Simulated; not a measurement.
System: MgCdTe₂.

Input

```
crystal:
  lattice:
    - [4.61361599, 0.0, 0.0]
    - [0.0, 4.61361599, 0.0]
    - [0.0, 0.0, 6.49046659]
  atoms:
    - { symbol: Mg, position: [0.5, 0.5, 0.5] }
    - { symbol: Cd, position: [0.0, 0.0, 0.0] }
    - { symbol: Te, position: [0.0, 0.5, 0.25544965] }
    - { symbol: Te, position: [0.5, 0.0, 0.74455035] }
basis:
  ecutwfc: 420
kpoints:
  mp_grid: { grid: [6, 6, 4] }
hamiltonian:
  xc: pbe
scf:
  occupations: { method: gaussian, width: 0.02 }
output:
  forces: true
  stress: true
  eigenvalues: true
  write_density: true
  write_potential: true
  elf: true
  volumetric_format: npy
relax:
  adjacent_minimum: "off"
  f_tol: 0.01
  max_steps: 80
  cell: { stress_tol: 0.05 }
```

Run with:

```sh
dft run input.yaml --threads 1 --pin off --max-ram 2560MiB --backend cpu --events-out ev --progress --plain --runs-dir out
```

Below, planes, directions and counts refer to the conventional cell (a = 4.65 Å, b = 4.65 Å, c = 6.54 Å, α = 90.00°, β = 90.00°, γ = 90.00°).

The fields are those of the run's last geometry, not of the input's.

Space group P-4m2; a structure taken from a database or generated by program, which may or may not match a known phase.

All numbers below come from DFT PBE, scalar-relativistic, plane waves, PAW.

**What can the converged valence pseudo-density and electron localisation function tell about the bonding?**

Mg–Te (2.82 Å): ρ is about 0.31 e/Å³ halfway; the ELF peaks at about 0.85 in the valence shell of Te, 1.4 Å from its nucleus, and is about 0.85 at the midpoint.

**Does the calculation make it a metal, or give it a gap?**

It is gapped, with a Kohn–Sham gap of 1.4 eV at the computed k-points (the band edges may lie off the mesh, which would make the gap smaller).

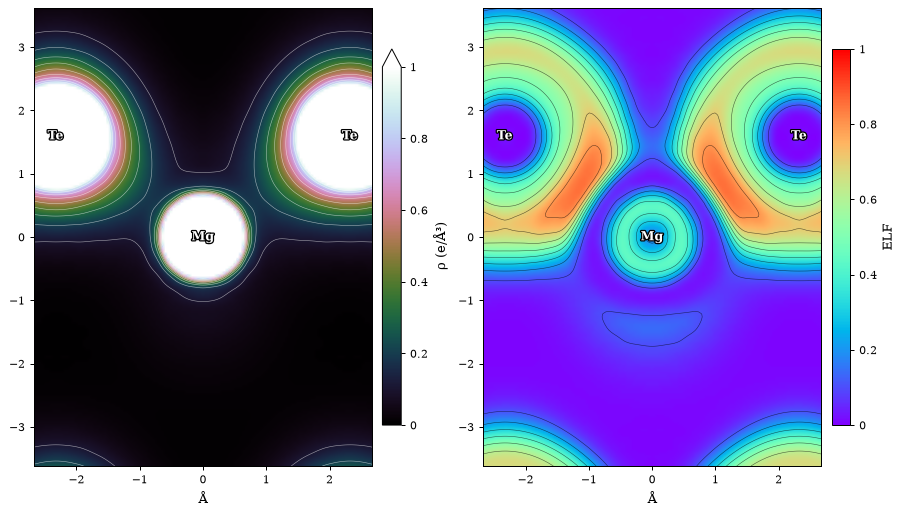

Computed valence pseudo-density and electron localisation function on the (100) plane of the conventional cell, in this order. 

A run of the PBE cell relaxation behind this (4 atoms in its input) took 81 s of wall time on one thread of Intel Xeon Platinum 8375C (Ice Lake), with a peak memory of 0.5 GiB. The host was shared with other jobs. The program was a development build.
